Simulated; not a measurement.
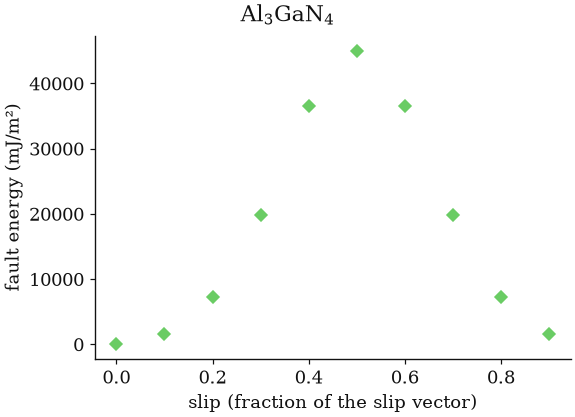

Plotted: fault energy against slip for Al₃GaN₄, space group Pm (No. 6).

The given structure:
```xyz
16
Lattice="-5.0381 0.0000 -0.0001 0.0000 -3.1249 0.0000 -0.0066 0.0000 10.8208" Properties=species:S:1:pos:R:3 pbc="T T T"
Al   -2.5226   -1.5625    7.6641
Al   -2.5193   -1.5625    2.2537
Al   -5.0350   -1.5625    0.4555
Al   -5.0383   -1.5625    5.8659
Al   -5.0382   -3.1249    8.5535
Al   -5.0349   -3.1249    3.1431
Ga   -2.5279   -3.1249   10.3636
Ga   -2.5246   -3.1249    4.9532
N    -4.4866   -3.1249   10.3642
N    -4.4833   -3.1249    4.9538
N    -4.4247   -1.5625    7.6634
N    -4.4214   -1.5625    2.2530
N    -1.8875   -1.5625    0.4868
N    -1.8908   -1.5625    5.8972
N    -1.9025   -3.1249    8.5222
N    -1.8992   -3.1249    3.1118
```

Computed with an electronic-structure code: rigid slide of a crystal across a plane by tilting cell vector c, one fault a cell, unrelaxed, by plane-wave density functional theory with PAW datasets, free energies less that of the undisturbed cell; scalar-relativistic. Level: r2SCAN, no spin polarisation.

- wave cutoff: 500 eV
- k mesh: 5×7×2
- occupations: Gaussian
- smearing width: 0.05 eV
- k shift: (0, 0, 0) (mesh steps)
- start: relaxed
- height of the cut: 0 (fraction of cell vector c)
- slip vector: (0, 1) (multiples of cell vectors a and b)

The points at slip 0.6, 0.7, 0.8 and 0.9 follow from computed ones by symmetry.

From this curve and the settings, what does the calculation give for the shear traction and gap on the k mesh at the same points?

The shear traction goes from 0 GPa at slip 0.0 to −103 GPa at 0.9, not monotonically, with a high of 510 GPa at 0.3 and a low of −510 GPa at 0.7. The gap on the k mesh stays open and runs from 4.146 eV at slip 0.0 to 4.048 eV at 0.9, with its least value, 3.079 eV, at 0.5.

```
slip (fraction of the slip vector)  shear traction (GPa)  gap on the k mesh (eV)
                               0.0                     0                   4.146
                               0.1                   103                   4.048
                               0.2                   282                   3.869
                               0.3                   510                   3.787
                               0.4                   486                   3.347
                               0.5                     0                   3.079
                               0.6                  -486                   3.347
                               0.7                  -510                   3.787
                               0.8                  -282                   3.869
                               0.9                  -103                   4.048
```

Caveats: atoms far too close at some points of the scan; odd k mesh can miss points on the zone edge.

Run times: 6 of the runs behind this (r2SCAN single point; inputs of 16 atoms) took 34 to 47 s of wall time each (median 40 s), on 2 threads of Arm Neoverse V1. Launch command: `dft run input.yaml --threads 2 --pin off --max-ram 5120MiB --backend cpu --events-out ev --progress --plain --runs-dir out`. The hosts were shared, so the times are rough. The program was a development build.
